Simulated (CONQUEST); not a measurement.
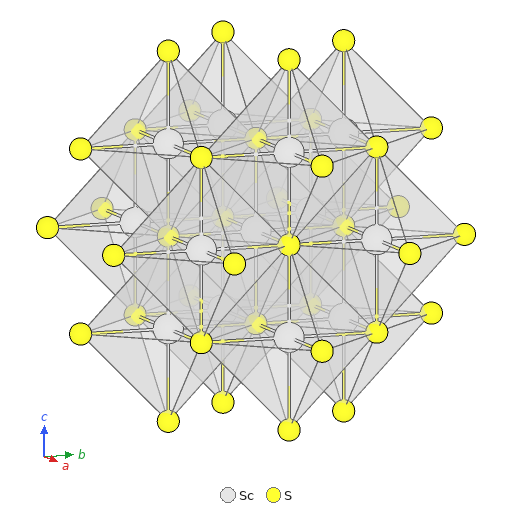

System: ScS, space group Fm-3m (No. 225). The picture shows the conventional cell.

The given structure:
```yaml
crystal:
  lattice:
    - [3.65291, 0.00000, 0.00000]
    - [0.00000, 3.65291, 0.00000]
    - [0.00000, 0.00000, 5.16600]
  atoms:
    - { symbol: Sc, position: [0.00000, 0.00000, 0.50000] }
    - { symbol: Sc, position: [0.50000, 0.50000, 0.00000] }
    - { symbol: S, position: [0.00000, 0.00000, 0.00000] }
    - { symbol: S, position: [0.50000, 0.50000, 0.50000] }
```

Computed with CONQUEST 1.3: DFT in numerical atomic orbitals with pseudopotentials, no spin polarisation; energies at scaled volumes of the given cell, shape and fractions fixed, counted from the fit's minimum, third-order Birch-Murnaghan fit. Level: PBEsol.

k mesh 7×7×5; occupations Fermi–Dirac; smearing width 0.05 eV; potentials PseudoDojo NC PBEsol; program settings basis DZP, grid points 40,40,60.

What does the calculation give for the energy and pressure against volume? The volume takes the values 16.20, 16.54, 16.89, 17.23, 17.58, 17.92, 18.27 Å³/atom.

A third-order Birch–Murnaghan fit gives V0 = 17.05 Å³/atom, B0 = 114 GPa and B′ = 5.2. The energy is 16.88 meV/atom at volume 16.20 Å³/atom and 26.70 meV/atom at 18.27 Å³/atom; the lowest computed point is at volume 17.23 Å³/atom (0.51 meV/atom), in a single well. The pressure falls from 6.44 GPa at volume 16.20 Å³/atom to −6.45 GPa at 18.27 Å³/atom, and changes sign near 17.07 Å³/atom.

```csv
volume (Å³/atom),energy (meV/atom),pressure (GPa)
16.20,16.88,6.44
16.54,5.77,3.71
16.89,0.67,1.13
17.23,0.51,-1.06
17.58,5.40,-3.41
17.92,14.44,-5.00
18.27,26.70,-6.45
```

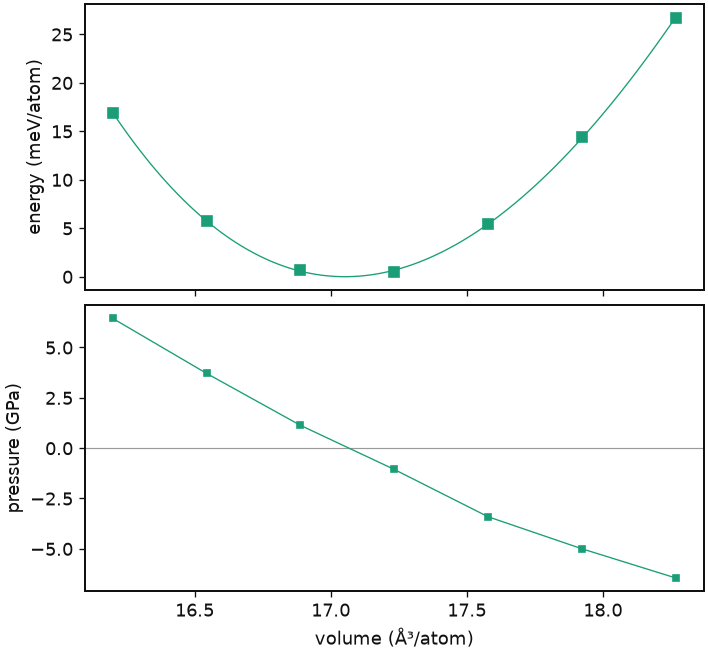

Time and hardware: the PBEsol equation of state behind this needed 14 min on one thread of Intel Xeon Platinum 8259CL (Skylake/Cascade Lake). The host was shared with other jobs.
